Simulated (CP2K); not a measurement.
**A series of single points on ZrS2**

System: ZrS2 (P-3m1, 3 atoms in the cell).
Method: Kohn-Sham DFT of a periodic cell, PBEsol, GTH-PBE with UZH-TZVP basis, no spin polarisation (CP2K 2026.2).

The 6 runs differ only in the geometry, by an even scaling of the cell at fixed fractional positions. The structure derives from a Materials Project entry.

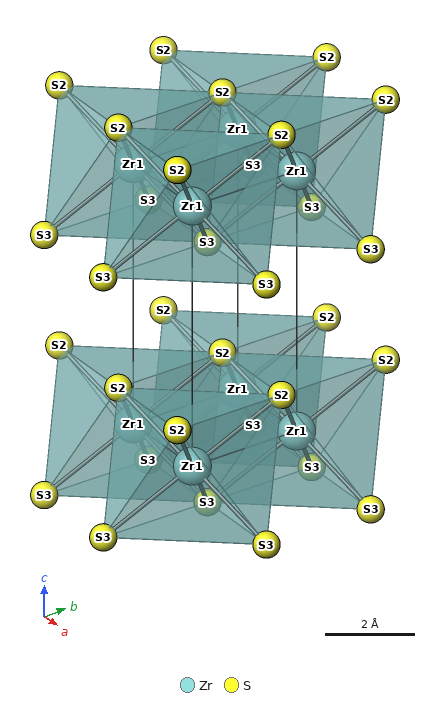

Figure 1. The structure of run 4 (polyhedral view of the cell of the calculation, seen slightly off an axis; polyhedra are completed across the faces of the cell; atoms are numbered from 1 in the order of the input).

### Input of run 4
```
&GLOBAL
  PROJECT zrs2_eos
  RUN_TYPE ENERGY_FORCE
  PRINT_LEVEL LOW
&END GLOBAL
&FORCE_EVAL
  METHOD QS
  STRESS_TENSOR ANALYTICAL
  &DFT
    BASIS_SET_FILE_NAME BASIS_MOLOPT_UZH
    POTENTIAL_FILE_NAME POTENTIAL_UZH
    WFN_RESTART_FILE_NAME previous-RESTART.kp
    &MGRID
      CUTOFF 450
      REL_CUTOFF 60
      NGRIDS 4
    &END MGRID
    &QS
      METHOD GPW
      EPS_DEFAULT 1.0E-10
    &END QS
    &KPOINTS
      SCHEME MONKHORST-PACK 8 8 5
      GAMMA_CENTERED T
      SYMMETRY T
      SYMMETRY_BACKEND SPGLIB
    &END KPOINTS
    &SCF
      SCF_GUESS RESTART
      EPS_SCF 1.0E-6
      MAX_SCF 100
      ADDED_MOS 15
      CHOLESKY OFF
      EPS_EIGVAL 1.0E-7
      &DIAGONALIZATION ON
        ALGORITHM STANDARD
      &END DIAGONALIZATION
      &MIXING ON
        METHOD BROYDEN_MIXING
        ALPHA 0.4
        BETA 1.5
        NBUFFER 8
      &END MIXING
      &SMEAR ON
        METHOD FERMI_DIRAC
        ELECTRONIC_TEMPERATURE [K] 580.226
      &END SMEAR
    &END SCF
    &XC
      &XC_FUNCTIONAL
        &GGA_X_PBE_SOL
        &END GGA_X_PBE_SOL
        &GGA_C_PBE_SOL
        &END GGA_C_PBE_SOL
      &END XC_FUNCTIONAL
    &END XC
    &PRINT
      &KPOINTS ON
      &END KPOINTS
      &MULLIKEN ON
      &END MULLIKEN
      &MO ON
        ENERGIES T
        OCCUPATION_NUMBERS T
        &EACH
          QS_SCF 0
        &END EACH
        ADD_LAST NUMERIC
      &END MO
    &END PRINT
  &END DFT
  &SUBSYS
    &CELL
      ABC 3.7158295043 3.7158295043 6.0810853085
      ALPHA_BETA_GAMMA 90.0000000000 90.0000000000 120.0000000011
      PERIODIC XYZ
    &END CELL
    &COORD
      SCALED
      Zr  0.0000000000 0.0000000000 0.0000000000
      S   0.3333333333 0.6666666667 0.2379099700
      S   0.6666666667 0.3333333333 0.7620900300
    &END COORD
    &KIND Zr
      BASIS_SET TZVP-MOLOPT-PBE-GTH-q12
      POTENTIAL GTH-PBE-q12
    &END KIND
    &KIND S
      BASIS_SET TZVP-MOLOPT-PBE-GTH-q6
      POTENTIAL GTH-PBE-q6
    &END KIND
    &PRINT
      &ATOMIC_COORDINATES ON
      &END ATOMIC_COORDINATES
      &CELL ON
      &END CELL
    &END PRINT
  &END SUBSYS
  &PRINT
    &FORCES ON
    &END FORCES
    &STRESS_TENSOR ON
    &END STRESS_TENSOR
  &END PRINT
&END FORCE_EVAL
```

Command:
```bash
OMP_NUM_THREADS=1 cp2k.psmp -i zrs2_eos.inp -o zrs2_eos.out
```

Run 3 has the same physical settings and fractional positions; its lattice vectors (Å) are:
```
   3.666607    0.000000    0.000000
  -1.833304    3.175375    0.000000
   0.000000    0.000000    6.000532
```

### Results, with one run withheld

| run | volume per atom (Å³) | free energy per atom, from the lowest run given (meV) | pressure (GPa) | gap on the mesh (eV) |
| --- | --- | --- | --- | --- |
| 1 | 22.337 | 9.45 | 4.34 | 0.94 |
| 2 | 22.813 | 0.00 | 2.07 | 0.95 |
| 3 | 23.288 | ? | ? | ? |
| 4 | 24.238 | 7.53 | −3.48 | 0.99 |
| 5 | 24.714 | 20.10 | −4.97 | 0.99 |
| 6 | 25.189 | 36.88 | −6.32 | 1.00 |

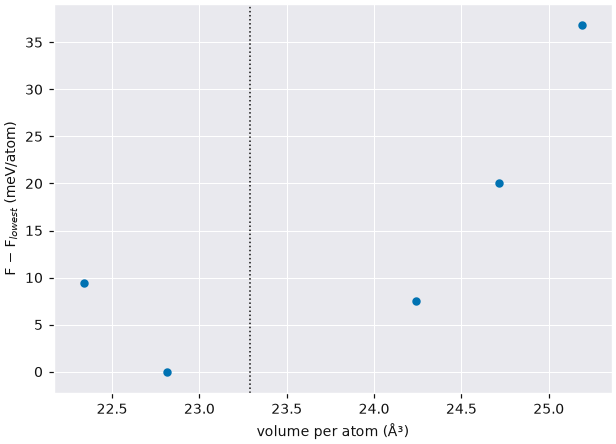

Figure 2. Free energy per atom of the runs given; the dotted line marks run 3.

Fit the runs given and predict run 3.

A cubic polynomial in V^(−2/3) (the Birch–Murnaghan form), fitted to the 5 runs given, misses them by at most 0.01 meV per atom. With x = V^(−2/3) − 0.12081 Å⁻², it reads F = 0.2657 − 3694.9 x + 1.0297e+06 x² + 3.382e+05 x³ (meV per atom). At run 3 it gives −3.05 meV per atom, and the run itself gives −3.06. The slope of the fit gives a pressure −dF/dV of 0.03 GPa there, and the run prints 0.03 GPa. The fit has its minimum at 23.294 Å³ per atom, where V d²F/dV² gives 94.8 GPa. Cell shape and fractional positions are held, so this is the stiffness under even scaling; the relaxed bulk modulus wasn't computed and can be far lower in a crystal of layers, chains or molecules like this one. The gap on the mesh goes, without turning, from 0.94 eV in run 1 to 1.00 eV in run 6; run 3 has 0.96 eV. These are gaps of this functional on this mesh, which can miss the band edges; they aren't the measured gap.

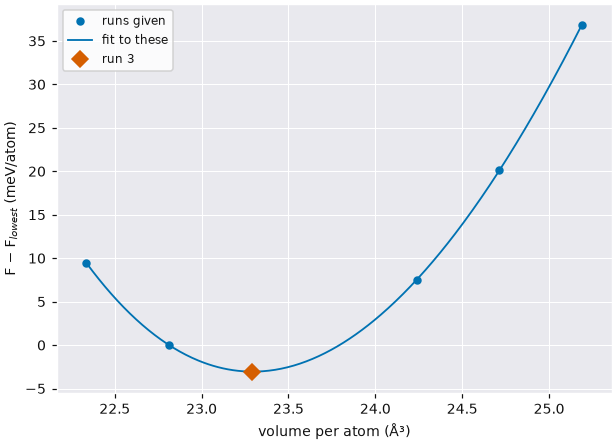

Figure 3. The fit and the withheld run.

### Some lines of the output (run 3)
```
[...]
 CELL| Volume [angstrom^3]:                                            69.863315
 CELL_REF| Volume [angstrom^3]:                                        69.863315
                        Smear method:                                FERMI_DIRAC
  Step     Update method      Time    Convergence         Total energy    Change
  Fermi energy:                                                 0.20282704583928
  Total energy:                                               -67.12144972407717
  Total energy (extrapolated to T->0):                        -67.12144965829967
 MO| E(Fermi):            0.202827 a.u.          5.519205 eV
 MO| Band gap:            0.130083 a.u.          3.539734 eV
 MO| Band gap:            0.131418 a.u.          3.576055 eV
 MO| Band gap:            0.130522 a.u.          3.551688 eV
 MO| Band gap:            0.111754 a.u.          3.040988 eV
 MO| Band gap:            0.113094 a.u.          3.077435 eV
```

Cost: 6 timed runs behind this (PBEsol single point; inputs of 3 atoms) took 44 to 58 s of wall time each (median 52 s), on one thread of AMD EPYC 7R43 (Zen 3). The hosts were shared with other jobs, which can slow a run.
